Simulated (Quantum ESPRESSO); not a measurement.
# Energy of Cu along an even scaling of the cell

System: Cu (Fm-3m, 1 atom in the cell).
Method: Kohn-Sham DFT of a periodic cell, r2SCAN with D3(BJ), SG15 PBE 1.2, no spin polarisation (Quantum ESPRESSO 7.5).

The 7 runs differ only in the geometry, by an even scaling of the cell at fixed fractional positions. The structure derives from an entry of the Crystallography Open Database.

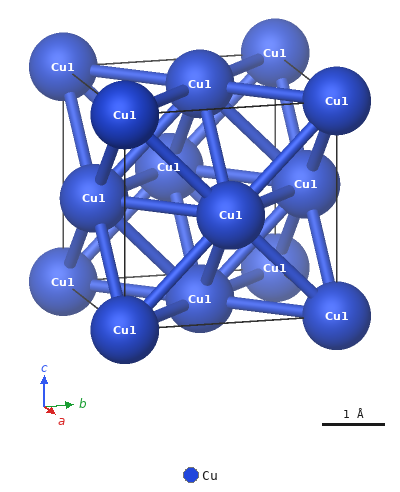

Figure 1. The structure of run 4 (ball-and-stick view of the cell 4 times as large as that of the calculation, set on its symmetry axes, seen slightly off an axis; atoms are numbered from 1 in the order of the input).

**Input of run 4**
```
&CONTROL
  calculation = 'scf'
  prefix = 'pwscf'
  outdir = './tmp'
  pseudo_dir = './pseudo'
  tprnfor = .true.
  tstress = .true.
  disk_io = 'nowf'
/
&SYSTEM
  ibrav = 0
  nat = 1
  ntyp = 1
  ecutwfc = 88
  nbnd = 16
  input_dft = 'r2scan'
  occupations = 'smearing'
  smearing = 'fd'
  degauss = 0.00367493
  vdw_corr = 'grimme-d3'
  dftd3_version = 4
  nosym = .true.
  nr1 = 32
  nr2 = 32
  nr3 = 32
/
&ELECTRONS
  conv_thr = 1d-08
  electron_maxstep = 120
  mixing_beta = 0.5
/
ATOMIC_SPECIES
Cu    63.5460 Cu_ONCV_PBE-1.2.upf
CELL_PARAMETERS angstrom
   0.0000000000    1.8075000000    1.8075000000
   1.8075000000    0.0000000000    1.8075000000
   1.8075000000    1.8075000000    0.0000000000
ATOMIC_POSITIONS crystal
Cu     0.0000000000    0.0000000000    0.0000000000
K_POINTS automatic
10 10 10 0 0 0
```

Command:
```bash
OMP_NUM_THREADS=1 mpirun -n 2 pw.x -nk 2 -in pw.in > pw.out
```

Lattice vectors (Å) and fractional positions of run 4:
```
   0.000000    1.807500    1.807500
   1.807500    0.000000    1.807500
   1.807500    1.807500    0.000000
Cu  0.000000  0.000000  0.000000
```

Run 3 differs from it as follows:
```diff
-   0.0000000000    1.8075000000    1.8075000000
-   1.8075000000    0.0000000000    1.8075000000
-   1.8075000000    1.8075000000    0.0000000000
+   0.0000000000    1.7953687620    1.7953687620
+   1.7953687620    0.0000000000    1.7953687620
+   1.7953687620    1.7953687620    0.0000000000
```

**Results, with one run withheld**

```csv
run,volume per atom (Å³),"free energy per atom, from the lowest run given (meV)",pressure (GPa)
1,11.102,3.50,4.09
2,11.338,0.00,0.44
3,11.574,?,?
4,11.810,7.59,−5.62
5,12.047,17.54,−8.14
6,12.283,30.94,−10.33
7,12.519,47.39,−12.26
```

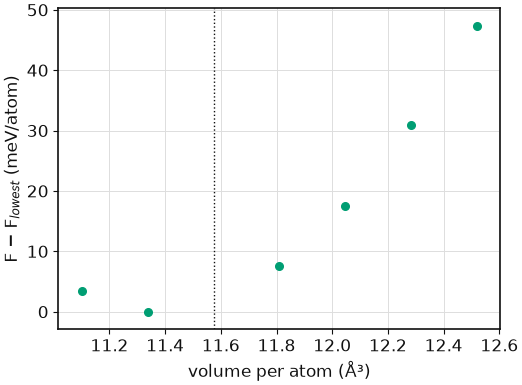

Figure 2. Free energy per atom of the runs given; the dotted line marks run 3.

What should run 3 give?

A cubic polynomial in V^(−2/3) (the Birch–Murnaghan form), fitted to the 6 runs given, misses them by at most 0.02 meV per atom. With x = V^(−2/3) − 0.19259 Å⁻², it reads F = 8.3316 − 3282.6 x + 3.1645e+05 x² + 8.7781e+05 x³ (meV per atom). At run 3 it gives 1.57 meV per atom, and the run itself gives 1.56. The slope of the fit gives a pressure −dF/dV of −2.63 GPa there, and the run prints −2.78 GPa. The two needn't agree exactly: the fit is approximate, and the printed stress carries an error of its own. The fit has its minimum at 11.379 Å³ per atom, where V d²F/dV² gives 161 GPa: the bulk modulus at this level, since symmetry fixes the shape and the positions.

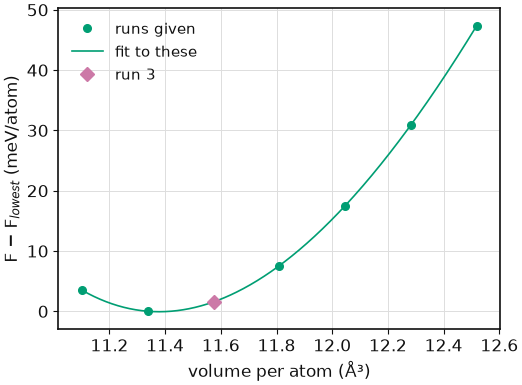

Figure 3. The fit and the withheld run.

**Some lines of the output (run 3)**
```
[...]
     total energy              =    -365.23269541 Ry
     total energy              =    -365.25882815 Ry
     total energy              =    -365.26133992 Ry
     total energy              =    -365.26165224 Ry
     total energy              =    -365.26172379 Ry
     total energy              =    -365.26172694 Ry
     total energy              =    -365.26172729 Ry
     total energy              =    -365.26172735 Ry
     total energy              =    -365.26172736 Ry
     the Fermi energy is    17.6920 ev
!    total energy              =    -365.26172736 Ry
     The total energy is F=E-TS. E is the sum of the following terms:
     Computing stress (Cartesian axis) and pressure
          total   stress  (Ry/bohr**3)                   (kbar)     P=      -27.78
```

Notes: Further notes kept with the run: potentials made for another functional. Points of doubt noted for this run: coarse mesh; potentials made for another functional.

Timing: 7 timed runs behind this (r2SCAN+D3(BJ) single point) took 2.8 to 3.2 min of wall time each (median 3 min), on 2 MPI ranks of Arm Neoverse V1. The hosts were shared, so the times are rough.
